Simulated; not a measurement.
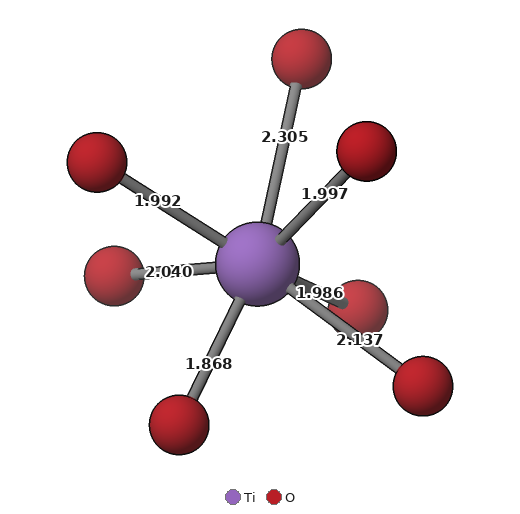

The surroundings of site Ti1 (at 0.276, 0.442, 0.717) in TiO$_{2}$ in space group P2_1/c, with bond lengths in Å.

Source of the atomic positions: the geometry relaxed with the program, DFT PBE, scalar-relativistic, plane waves, PAW.

```
CELL_PARAMETERS angstrom
4.85445 0.00000 0.00000
0.00000 4.90498 0.00000
-0.90975 0.00000 5.02180
ATOMIC_POSITIONS crystal
Ti 0.27567 0.44186 0.71738
Ti 0.72433 0.94186 0.78262
Ti 0.72433 0.55814 0.28262
Ti 0.27567 0.05814 0.21738
O 0.44996 0.74136 0.95601
O 0.55004 0.24136 0.54399
O 0.55004 0.25864 0.04399
O 0.44996 0.75864 0.45601
O 0.06077 0.31875 0.35653
O 0.93923 0.81875 0.14347
O 0.93923 0.68125 0.64347
O 0.06077 0.18125 0.85653
```

Bond valence s = exp((R0 − d)/b), R0 fitted to published crystal structures with b = 0.37 Å; R0 in Å: Ti3+–O 1.778; Ti4+–O 1.801.

### Which oxidation state of Ti do these bonds support?

With the Ti3+ parameters the computed sum is 1 × 0.784 + 1 × 0.570 + 1 × 0.561 + 1 × 0.553 + 1 × 0.493 + 1 × 0.379 + 1 × 0.241 = 3.58. With the Ti4+ parameters the computed sum is 1 × 0.834 + 1 × 0.607 + 1 × 0.597 + 1 × 0.589 + 1 × 0.524 + 1 × 0.403 + 1 × 0.256 = 3.81. The sum matches its own assumption best for Ti4+, which also balances the formula's charge.

### And over the whole structure?

| site | x, y, z | formal valence | bond-valence sum | difference |
| --- | --- | --- | --- | --- |
| Ti1 | 0.276, 0.442, 0.717 | +4 | 3.89 | -0.11 |
| O1 | 0.450, 0.741, 0.956 | −2 | 1.88 | -0.12 |
| O2 | 0.061, 0.319, 0.357 | −2 | 2.01 | 0.01 |

These sums include all anions within 5 Å. The global instability index (root mean square of the differences over all atoms) is 0.09 v.u.: little strain. Cells relaxed with PBE tend to have slightly long bonds, which would lower such sums; a cell held at other lengths needn't follow.

Cost: the PBE cell relaxation behind this (12 atoms in its input) took 2.6 min of wall time on 2 threads of Arm Neoverse V2, with a peak memory of 0.7 GiB. Command: `dft run input.yaml --threads 2 --pin off --max-ram 5120MiB --backend cpu --events-out ev --progress --plain --runs-dir out`. The host was shared with other jobs. The program was a development build.
